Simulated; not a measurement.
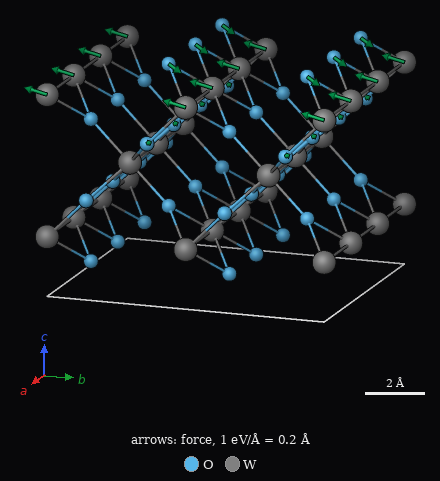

Starting geometry of a slab of composition WO$_{2}$ (cut from the P4_2/mnm phase) with the computed forces as green arrows. Style: ball-and-stick. Shown: the 3 × 2 repeat of the cell, outlined in the plane, without the vacuum, slightly off an axis.

Case: clean slab, lower half held. The slab is the (1 0 0) face of WO2. 4 atoms are held fixed.

Theory: DFT PBE, scalar-relativistic, plane waves, PAW. (plane-wave cutoff 420 eV; k-point mesh 11 × 6 × 1; occupations gaussian; smearing width 0.1 eV; no spin polarisation; dipole correction; atoms relaxed in a fixed cell; force threshold 0.03 eV/Å; at most 70 steps)

What follows when this structure is relaxed?

It isn't relaxed: the largest force vector, on a W atom, is 4.43 eV/Å. The final displacements follow the starting forces only in part (cosine between the two patterns 0.38). An O atom moves most: 0.88 Å at 78° to the normal (+c side). Largest moves by element: O 0.88 Å, W 0.10 Å. The cell stays as it was. Among the contacts that change: O–W 2.057 → 1.947 Å, O–W 1.982 → 1.879 Å, O–W 1.982 → 2.061 Å, O–W 2.057 → 2.005 Å. Among the angles between lasting bonds that change: W–O–W 82.1° → 87.8°, W–O–W 139.0° → 134.6°, W–O–W 82.1° → 84.6°. After 7 geometry steps the energy has fallen by 1.006 eV per cell of the calculation. Largest force component: 4.3 eV/Å at the start, 0.0087 eV/Å at the end.

A run of the PBE relaxation behind this (9 atoms in its input) took 77 s on 4 threads of Intel Xeon Platinum 8259CL (Skylake/Cascade Lake), with a peak memory of 0.86 GiB. Launch command: `dft run input.yaml --threads 4 --pin off --max-ram 10240MiB --backend cpu --events-out ev --progress --plain --runs-dir out`. The host was shared, so the time is rough. The program was a development build.
